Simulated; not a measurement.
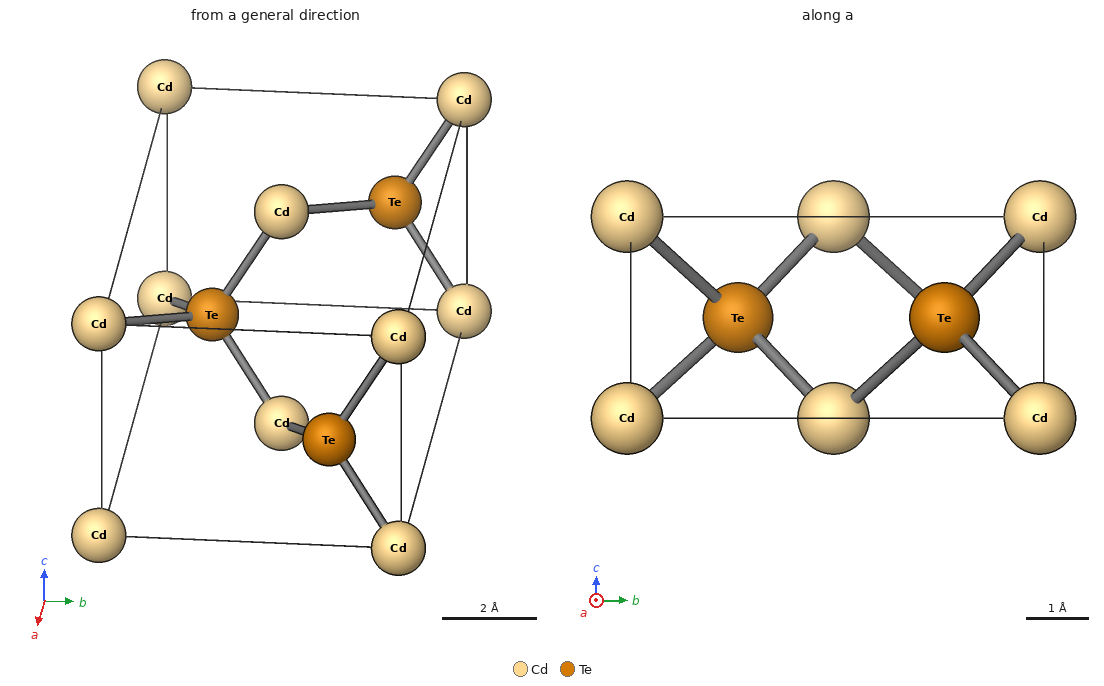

Ball-and-stick model, viewed from a general direction and along the a axis. The parallelepiped is the conventional unit cell.

The lattice constants are a = 6.508 Å, b = 6.742 Å, c = 4.583 Å, α = 90.00°, β = 134.01°, γ = 90.00°.

Bonding distances used: Cd–Te up to 3.49 Å (cut-off distances).

Question: Determine the stoichiometry.

Answer: CdTe. The cell holds 2 Cd, 2 Te, counting shared atoms by their share.

Question: Lattice type?

Answer: Base-centred monoclinic.

Question: What space-group symmetry does the structure have?

Answer: C2 (No. 5), with Cd on 2a and Te on 2b.

Question: How many neighbours does Te have, and of what kind?

Answer: Each Te has four Cd in a distorted tetrahedral arrangement at about 2.8 to 3.0 Å.

Question: Does the bonding give isolated units, chains, sheets or a framework?

Answer: The bonds build a three-dimensional framework.

Starting structure: a structure as deposited in the Crystallography Open Database. The cell was then strained or its atoms displaced on purpose. An electronic-structure calculation with the program was run on it.

The PBE single point behind this (2 atoms in its input) took 49 s on one thread (processor not recorded). The command was `dft run input.yaml --threads 1 --pin off --max-ram 1331MiB --backend cpu --events-out ev --progress --plain --runs-dir out`. The program was a development build.
